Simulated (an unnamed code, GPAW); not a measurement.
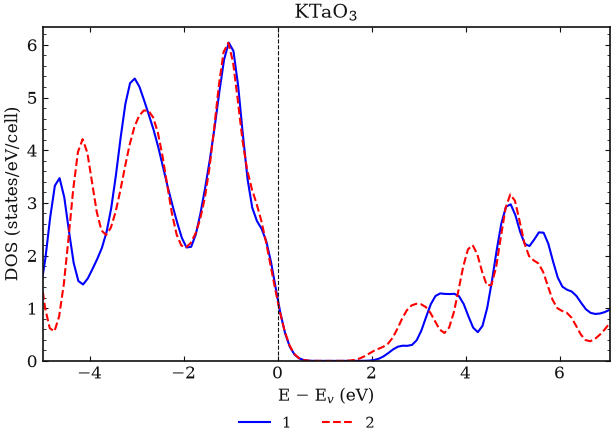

Total densities of states of cubic perovskite-type KTaO3, space group Pm-3m, 5 atoms in the cell (cubic a = 3.988 Å), by two methods on the same cell. The DOS curves are built from the levels of the k mesh with Gaussians 0.55 eV wide, which also blur the band edges; ripples of that width can come from the mesh. Each is counted from its own valence-band top.

Q: Which curve is which? The methods: LDA (unnamed-code LAPW), PBE+U (2 eV) (GPAW).

A: 1 is PBE+U (2 eV) (GPAW); 2 is LDA (unnamed-code LAPW). PBE+U (2 eV) (GPAW) gives a gap of 2.54 eV and LDA (unnamed-code LAPW) gives a gap of 2.08 eV.

Settings. PBE+U (2 eV) (GPAW): Ta d U = 2 eV, GPAW PAW data sets (gpaw-data 1.2.1), no spin polarisation, no spin-orbit coupling, 6×6×6 k mesh, 800 eV cutoff, Fermi-Dirac smearing of 0.05 eV (GPAW). LDA (unnamed-code LAPW): all-electron LAPW, no spin polarisation, no spin-orbit coupling, 7×7×7 k mesh, Fermi-Dirac smearing of 0.05 eV (unnamed code).

Gaps are the smallest over all k points computed. The two runs differ in program as well. The cell is at −6 GPa in LDA (unnamed-code LAPW) and 8 GPa in PBE+U (2 eV) (GPAW). Spin-orbit coupling is left out, which matters for Ta. LDA, GGA and most meta-GGA functionals understate gaps.

Wall time with 5 atoms in the input: LDA band structure in the unnamed code, 25 s on 4 threads of Intel Xeon at 2.5 GHz (Skylake/Cascade Lake). Time covers all that its run computed. The hosts were shared with other jobs. The unnamed code was a development build.
